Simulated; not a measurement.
System: Al2Ga3As5 (interface cell).

The calculation's input:

```
crystal:
  lattice:
    - [3.9621891203, 0.0, 0.0]
    - [-1.9810945601, 3.4313564328, 0.0]
    - [0.0, 0.0, 14.7187204452]
  atoms:
    - { symbol: As, position: [1.0, 1.0, 0.0339703442] }
    - { symbol: Ga, position: [0.3333333333, 0.6666666667, 0.0889193101] }
    - { symbol: As, position: [1.3333333333, 1.6666666667, 0.2537662077] }
    - { symbol: Ga, position: [0.6666666667, 1.3333333333, 0.3087151736] }
    - { symbol: As, position: [1.6666666667, 2.3333333333, 0.4735620712] }
    - { symbol: Ga, position: [1.0, 2.0, 0.5285110371] }
    - { symbol: Al, position: [1.0, 2.0, 0.6976833513] }
    - { symbol: As, position: [1.3333343567, 2.6666687134, 0.7535090933] }
    - { symbol: Al, position: [1.3333389309, 2.6666778619, 0.9190362033] }
    - { symbol: As, position: [1.6666732876, 3.3333465753, 0.9748619453] }
basis:
  ecutwfc: 420
kpoints:
  mp_grid: { grid: [9, 9, 2] }
hamiltonian:
  xc: lda
scf:
  occupations: { method: gaussian, width: 0.05 }
output:
  forces: true
  stress: true
  eigenvalues: true
  populations: true
  write_density: true
  write_potential: true
  elf: true
  volumetric_format: npy
relax:
  adjacent_minimum: "off"
  f_tol: 0.02
  max_steps: 70
  cell: { fix: [a, b, gamma, alpha, beta], stress_tol: 0.15 }
```

Launched as:

```sh
dft run input.yaml --threads 4 --pin off --max-ram 8192MiB --backend cpu --events-out ev --progress --plain --runs-dir out
```

The fields are those of the relaxed geometry.

All numbers below come from an electronic-structure code, DFT LDA, scalar-relativistic, plane waves, PAW.

**Predict the valence pseudo-density and electron localisation function between the atoms.**

Ga–As (2.42 Å): the density is about 0.51 e/Å³ at the midpoint; the ELF peaks at about 0.75 between the atoms.

**Does the calculation make it a metal, or give it a gap?**

It has no gap at the Fermi level at this level of theory.

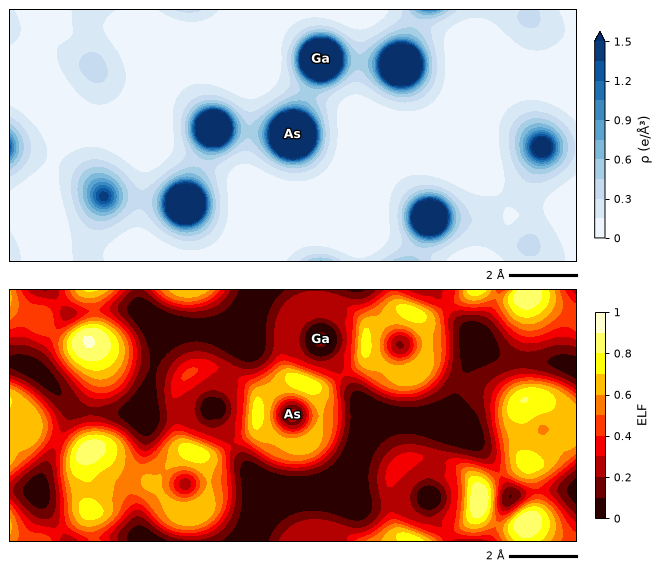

Computed valence pseudo-density and electron localisation function on the (110) plane of the calculation cell, in this order. Atoms just off the plane (As, 0.3 Å away, Ga, 0.3 Å away and Al, 0.6 Å away) can leave unmarked features too.

The density is the valence pseudo-density of a PAW calculation; it isn't the true density close to the nuclei.

The LDA cell relaxation behind this (10 atoms in its input) took 8.8 min of wall time on 4 threads of Arm Neoverse V2, with a peak memory of 1 GiB. The host was shared with other jobs. The program was a development build.
